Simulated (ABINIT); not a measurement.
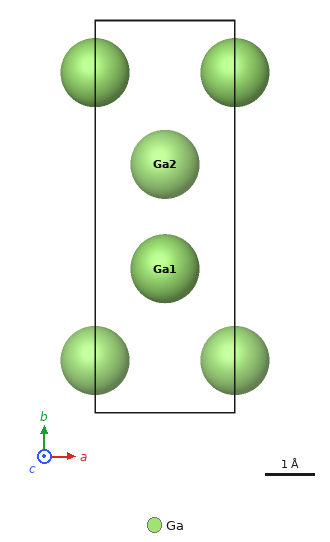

Fig. 1: The input geometry (spheres-only view of the cell 2 times as large as that of the calculation, set on its symmetry axes, along the c axis; atoms are numbered from 1 in the order of the input). An atom can appear more than once, as a periodic image.

# Run report: Ga, geometry relaxation (part 1 of 4)

The run: geometry relaxation of Ga (Cmcm, 2 atoms in the cell). Method and program: Kohn-Sham DFT of a periodic cell, PBEsol, JTH PAW PBE v2.0, no spin polarisation (ABINIT 10.8.3).

The structure derives from an entry of the Crystallography Open Database.

## What the program printed
```
.Version 10.8.3 of ABINIT
 Symmetries : space group Cm c m (# 63); Bravais oC (1-face-center ortho.)
================================================================================
 Values of the parameters that define the memory need of the present run
     intxc =       0    ionmov =       2      iscf =      17    lmnmax =      18
     lnmax =       6     mgfft =      36  mpssoang =       3    mqgrid =    3001
     natom =       2  nloc_mem =       2    nspden =       1   nspinor =       1
    nsppol =       1      nsym =       8    n1xccc =       1    ntypat =       1
    occopt =       3   xclevel =       2
       mpw =        1084          nfft =       34992          nkpt =         155
 PAW method is used; the additional fine FFT grid is defined by:
   mgfftf=        48    nfftf =     82944
================================================================================
================================================================================

--------------------------------------------------------------------------------
------------- Echo of variables that govern the present computation ------------
--------------------------------------------------------------------------------
 -outvars: echo values of preprocessed input variables --------
            acell      1.8897261259E+00  1.8897261259E+00  1.8897261259E+00 Bohr
              amu      6.97230000E+01
          chkprim           0
      chksymtnons           0
          dilatmx      1.08000000E+00
             ecut      1.70000000E+01 Hartree
           ecutsm      5.00000000E-01 Hartree
           enunit           1
           ionmov           2
                       outvar_i_n : Printing only first  50 k-points.
              ixc     -116133
                       outvar_i_n : Printing only first  50 k-points.
         kptrlatt       10    0    0      0   10    0      0    0    8
          kptrlen      4.79234546E+01
            natom           2
            nband          17
            ngfft          36      36      27
          ngfftdg          48      48      36
             nkpt         155
            nstep         100
             nsym           8
            ntime          60
           ntypat           1
                       prtocc : prtvol=0, do not print more k-points.
           occopt           3
          optcell           2
        pawecutdg      3.40000000E+01 Hartree
         pawxcdev           0
           prtden           0
        prtebands           0
           prteig           0
            prtwf           0
            rprim      1.4500000000E+00 -4.0650000000E+00  0.0000000000E+00
                       1.4500000000E+00  4.0650000000E+00  0.0000000000E+00
                       0.0000000000E+00  0.0000000000E+00  3.1700000000E+00
          spgroup          63
           tolmxf      2.00000000E-04
           tolsym      1.00000000E-06
           tolvrs      1.00000000E-09
           tsmear      1.83746611E-03 Hartree
            typat      1  1
           useylm           1
                       outvars : Printing only first  50 k-points.
           xangst      1.4500000000E+00  2.9837100000E+00  2.3775000000E+00
                       1.4500000000E+00 -2.9837100000E+00  7.9250000000E-01
            xcart      2.7401028826E+00  5.6383947391E+00  4.4928238643E+00
                       2.7401028826E+00 -5.6383947391E+00  1.4976079548E+00
             xred      1.3300000000E-01  8.6700000000E-01  7.5000000000E-01
                       8.6700000000E-01  1.3300000000E-01  2.5000000000E-01
            znucl       31.00000

================================================================================

 chkinp: Checking input parameters for consistency.

================================================================================
== DATASET  1 ==================================================================

--- !DatasetInfo
iteration_state: {dtset: 1, }
dimensions: {natom: 2, nkpt: 155, mband: 17, nsppol: 1, nspinor: 1, nspden: 1, mpw: 1084, }
cutoff_energies: {ecut:  17.0, pawecutdg:  34.0, }
electrons: {nelect:   2.60000000E+01, charge:   0.00000000E+00, occopt:   3.00000000E+00, tsmear:   1.83746611E-03, }
meta: {optdriver: 0, ionmov: 2, optcell: 2, iscf: 17, paral_kgb: 0, }
...

 Real(R)+Recip(G) space primitive vectors, cartesian coordinates (Bohr,Bohr^-1):
 R(1)=  2.7401029 -7.6817367  0.0000000  G(1)=  0.1824749 -0.0650894  0.0000000
 R(2)=  2.7401029  7.6817367  0.0000000  G(2)=  0.1824749  0.0650894  0.0000000
 R(3)=  0.0000000  0.0000000  5.9904318  G(3)=  0.0000000  0.0000000  0.1669329
 Unit cell volume ucvol=  2.5218219E+02 bohr^3
 Angles (23,13,12)=  9.00000000E+01  9.00000000E+01  1.40737003E+02 degrees

 Coarse grid specifications (used for wave-functions):

 getcut: wavevector=  0.0000  0.0000  0.0000  ngfft=  36  36  27
         ecut(hartree)=     19.829   => boxcut(ratio)=   2.16522

 Fine grid specifications (used for densities):

 getcut: wavevector=  0.0000  0.0000  0.0000  ngfft=  48  48  36
         ecut(hartree)=     39.658   => boxcut(ratio)=   2.07687

--- Pseudopotential description ------------------------------------------------
- pspini: atom type   1  psp file is ./Ga.GGA_PBE-JTH.xml
 Pseudopotential format is: paw10
 basis_size (lnmax)=  6 (lmn_size= 18), orbitals=   0   0   1   1   2   2
 Spheres core radius: rc_sph= 2.10359248
 Shapefunction is BESSEL type: shapef(r,l)=aa(1,l)*jl(q(1,l)*r)+aa(2,l)*jl(q(2,l)*r)
 Radius for shape functions =  1.80829011
 Compensation charge density is not taken into account in XC energy/potential

   1.22813827E+03                                ecore*ucvol(ha*bohr**3)
--------------------------------------------------------------------------------

================================================================================

=== [ionmov= 2] Broyden-Fletcher-Goldfarb-Shanno method (forces)
================================================================================

--- Iteration: ( 1/60) Internal Cycle: (1/1)
--------------------------------------------------------------------------------

---SELF-CONSISTENT-FIELD CONVERGENCE--------------------------------------------

--- !BeginCycle
iteration_state: {dtset: 1, itime: 1, icycle: 1, }
solver: {iscf: 17, nstep: 100, nline: 4, wfoptalg: 10, }
tolerances: {tolvrs: 1.00E-09, }
...

     iter   Etot(hartree)      deltaE(h)  residm     nres2
 ETOT  1  -157.95597368451    -1.580E+02 4.669E-01 1.137E+00
 ETOT  2  -158.11945543180    -1.635E-01 1.195E-02 5.673E-02
 ETOT  3  -158.11924738457     2.080E-04 4.595E-03 7.055E-03
 ETOT  4  -158.11925318448    -5.800E-06 7.326E-04 1.148E-04
 ETOT  5  -158.11925313263     5.185E-08 6.157E-04 2.419E-06
 ETOT  6  -158.11925314047    -7.836E-09 1.510E-03 4.064E-07
 ETOT  7  -158.11925313891     1.562E-09 3.094E-04 4.459E-08
 ETOT  8  -158.11925313895    -3.936E-11 3.711E-04 2.164E-09
 ETOT  9  -158.11925313894     4.121E-12 5.240E-05 8.559E-11

 At SCF step    9       nres2   =  8.56E-11 < tolvrs=  1.00E-09 =>converged.

 Cartesian components of stress tensor (hartree/bohr^3)
  sigma(1 1)=  1.25161408E-04  sigma(3 2)=  0.00000000E+00
  sigma(2 2)=  5.79856903E-05  sigma(3 1)=  0.00000000E+00
  sigma(3 3)=  2.53504665E-05  sigma(2 1)=  0.00000000E+00

--- !ResultsGS
iteration_state: {dtset: 1, itime: 1, icycle: 1, }
comment   : Summary of ground state results
lattice_vectors:
- [  2.7401029,  -7.6817367,   0.0000000, ]
- [  2.7401029,   7.6817367,   0.0000000, ]
- [  0.0000000,   0.0000000,   5.9904318, ]
lattice_lengths: [   8.15581,    8.15581,    5.99043, ]
lattice_angles: [ 90.000,  90.000, 140.737, ] # degrees, (23, 13, 12)
lattice_volume:   2.5218219E+02
convergence: {deltae:  4.121E-12, res2:  8.559E-11, residm:  5.240E-05, diffor: null, }
etotal    :  -1.58119253E+02
entropy   :   0.00000000E+00
fermie    :   2.03170327E-01
cartesian_stress_tensor: # hartree/bohr^3
- [  1.25161408E-04,   0.00000000E+00,   0.00000000E+00, ]
- [  0.00000000E+00,   5.79856903E-05,   0.00000000E+00, ]
- [  0.00000000E+00,   0.00000000E+00,   2.53504665E-05, ]
pressure_GPa:  -2.0447E+00
xred      :
- [  1.3300E-01,   8.6700E-01,   7.5000E-01, Ga]
- [  8.6700E-01,   1.3300E-01,   2.5000E-01, Ga]
cartesian_forces: # hartree/bohr
- [  8.46416082E-20,  -4.11418546E-03,   3.95060454E-31, ]
- [ -8.46416082E-20,   4.11418546E-03,  -3.95060454E-31, ]
force_length_stats: {min:   4.11418546E-03, max:   4.11418546E-03, mean:   4.11418546E-03, }
...

 Integrated electronic density in atomic spheres:
 ------------------------------------------------
 Atom  Sphere_radius  Integrated_density
    1        2.10359         11.00339692
    2        2.10359         11.00339692

---OUTPUT-----------------------------------------------------------------------

 Cartesian coordinates (xcart) [bohr]
  2.74010288256628E+00  5.63839473913231E+00  4.49282386434575E+00
  2.74010288256628E+00 -5.63839473913231E+00  1.49760795478192E+00
 Reduced coordinates (xred)
  1.33000000000000E-01  8.67000000000000E-01  7.50000000000000E-01
  8.67000000000000E-01  1.33000000000000E-01  2.50000000000000E-01
 Cartesian forces (fcart) [Ha/bohr]; max,rms= 4.11419E-03 2.37533E-03 (free atoms)
  8.46416082481693E-20 -4.11418546264321E-03  3.95060454257479E-31
 -8.46416082481693E-20  4.11418546264321E-03 -3.95060454257479E-31
 Gradient of E wrt nuclear positions in reduced coordinates (gred)
 -3.16040894664607E-02  3.16040894664607E-02 -2.36658271566304E-30
  3.16040894664607E-02 -3.16040894664607E-02  2.36658271566304E-30
 Scale of Primitive Cell (acell) [bohr]
  1.88972612590778E+00  1.88972612590778E+00  1.88972612590778E+00
 Real space primitive translations (rprimd) [bohr]
  2.74010288256628E+00 -7.68173670181514E+00  0.00000000000000E+00
  2.74010288256628E+00  7.68173670181514E+00  0.00000000000000E+00
  0.00000000000000E+00  0.00000000000000E+00  5.99043181912767E+00
 Unitary Cell Volume (ucvol) [Bohr^3]=  2.52182190084271E+02
 Angles (23,13,12)= [degrees]
  9.00000000000000E+01  9.00000000000000E+01  1.40737002582626E+02
 Lengths [Bohr]
  8.15581035600153E+00  8.15581035600153E+00  5.99043181912767E+00
 Stress tensor in cartesian coordinates (strten) [Ha/bohr^3]
  1.25161407942002E-04  0.00000000000000E+00  0.00000000000000E+00
  0.00000000000000E+00  5.79856903160925E-05  0.00000000000000E+00
  0.00000000000000E+00  0.00000000000000E+00  2.53504665200487E-05
 Total energy (etotal) [Ha]= -1.58119253138944E+02

--- Iteration: ( 2/60) Internal Cycle: (1/1)
--------------------------------------------------------------------------------

---SELF-CONSISTENT-FIELD CONVERGENCE--------------------------------------------

--- !BeginCycle
iteration_state: {dtset: 1, itime: 2, icycle: 1, }
solver: {iscf: 17, nstep: 100, nline: 4, wfoptalg: 10, }
tolerances: {tolvrs: 1.00E-09, }
...

     iter   Etot(hartree)      deltaE(h)  residm     nres2
 ETOT  1  -158.12042522038    -1.581E+02 3.288E-01 3.408E-01
 ETOT  2  -158.11953056358     8.947E-04 3.616E-03 1.864E-02
 ETOT  3  -158.11943173745     9.883E-05 5.814E-05 8.631E-03
 ETOT  4  -158.11942156006     1.018E-05 9.341E-05 2.815E-04
 ETOT  5  -158.11942371310    -2.153E-06 2.434E-04 1.440E-05
 ETOT  6  -158.11942384583    -1.327E-07 6.340E-04 5.560E-07
 ETOT  7  -158.11942384578     5.491E-11 4.024E-04 3.352E-08
 ETOT  8  -158.11942384589    -1.129E-10 1.387E-04 1.682E-09
 ETOT  9  -158.11942384589    -2.160E-12 7.167E-05 9.876E-11

 At SCF step    9       nres2   =  9.88E-11 < tolvrs=  1.00E-09 =>converged.

 Cartesian components of stress tensor (hartree/bohr^3)
  sigma(1 1)=  1.09515475E-04  sigma(3 2)=  0.00000000E+00
  sigma(2 2)=  4.96250525E-05  sigma(3 1)=  0.00000000E+00
  sigma(3 3)=  1.96452462E-05  sigma(2 1)=  0.00000000E+00

--- !ResultsGS
iteration_state: {dtset: 1, itime: 2, icycle: 1, }
comment   : Summary of ground state results
lattice_vectors:
- [  2.7298142,  -7.6683738,   0.0000000, ]
- [  2.7298142,   7.6683738,   0.0000000, ]
- [  0.0000000,   0.0000000,   5.9858760, ]
lattice_lengths: [   8.13977,    8.13977,    5.98588, ]
lattice_angles: [ 90.000,  90.000, 140.810, ] # degrees, (23, 13, 12)
lattice_volume:   2.5060751E+02
convergence: {deltae: -2.160E-12, res2:  9.876E-11, residm:  7.167E-05, diffor: null, }
etotal    :  -1.58119424E+02
entropy   :   0.00000000E+00
fermie    :   2.05769744E-01
cartesian_stress_tensor: # hartree/bohr^3
- [  1.09515475E-04,   0.00000000E+00,   0.00000000E+00, ]
- [  0.00000000E+00,   4.96250525E-05,   0.00000000E+00, ]
- [  0.00000000E+00,   0.00000000E+00,   1.96452462E-05, ]
pressure_GPa:  -1.7534E+00
xred      :
- [  1.3327E-01,   8.6673E-01,   7.5000E-01, Ga]
- [  8.6673E-01,   1.3327E-01,   2.5000E-01, Ga]
cartesian_forces: # hartree/bohr
- [  4.16455264E-19,  -3.62410023E-03,  -0.00000000E+00, ]
- [ -4.16455264E-19,   3.62410023E-03,  -0.00000000E+00, ]
force_length_stats: {min:   3.62410023E-03, max:   3.62410023E-03, mean:   3.62410023E-03, }
...

 Integrated electronic density in atomic spheres:
 ------------------------------------------------
 Atom  Sphere_radius  Integrated_density
    1        2.10359         11.00477431
    2        2.10359         11.00477431

---OUTPUT-----------------------------------------------------------------------

 Cartesian coordinates (xcart) [bohr]
  2.72981422852565E+00  5.62447932424949E+00  4.48940700891715E+00
  2.72981422852565E+00 -5.62447932424949E+00  1.49646900297238E+00
 Reduced coordinates (xred)
  1.33267790059875E-01  8.66732209940125E-01  7.50000000000000E-01
  8.66732209940125E-01  1.33267790059875E-01  2.50000000000000E-01
 Cartesian forces (fcart) [Ha/bohr]; max,rms= 3.62410E-03 2.09238E-03 (free atoms)
  4.16455264198905E-19 -3.62410023069978E-03 -0.00000000000000E+00
 -4.16455264198905E-19  3.62410023069978E-03 -0.00000000000000E+00
 Gradient of E wrt nuclear positions in reduced coordinates (gred)
 -2.77909551766760E-02  2.77909551766760E-02 -0.00000000000000E+00
  2.77909551766760E-02 -2.77909551766760E-02 -0.00000000000000E+00
 Scale of Primitive Cell (acell) [bohr]
  8.13976916847289E+00  8.13976916847289E+00  5.98587601188953E+00
 Real space primitive translations (rprimd) [bohr]
  2.72981422852565E+00 -7.66837377765070E+00  0.00000000000000E+00
  2.72981422852565E+00  7.66837377765070E+00  0.00000000000000E+00
  0.00000000000000E+00  0.00000000000000E+00  5.98587601188953E+00
 Unitary Cell Volume (ucvol) [Bohr^3]=  2.50607508626148E+02
 Angles (23,13,12)= [degrees]
  9.00000000000000E+01  9.00000000000000E+01  1.40810223186433E+02
 Lengths [Bohr]
  8.13976916847290E+00  8.13976916847290E+00  5.98587601188953E+00
 Stress tensor in cartesian coordinates (strten) [Ha/bohr^3]
  1.09515474683436E-04  0.00000000000000E+00  0.00000000000000E+00
  0.00000000000000E+00  4.96250524921610E-05  0.00000000000000E+00
  0.00000000000000E+00  0.00000000000000E+00  1.96452461959581E-05
 Total energy (etotal) [Ha]= -1.58119423845894E+02

 Difference of energy with previous step (new-old):
           Absolute (Ha)=-1.70707E-04
           Relative     =-1.07961E-06

--- Iteration: ( 3/60) Internal Cycle: (1/1)
--------------------------------------------------------------------------------

---SELF-CONSISTENT-FIELD CONVERGENCE--------------------------------------------

--- !BeginCycle
iteration_state: {dtset: 1, itime: 3, icycle: 1, }
solver: {iscf: 17, nstep: 100, nline: 4, wfoptalg: 10, }
tolerances: {tolvrs: 1.00E-09, }
...
```

Command: `abinit run.abi > log 2>&1`.
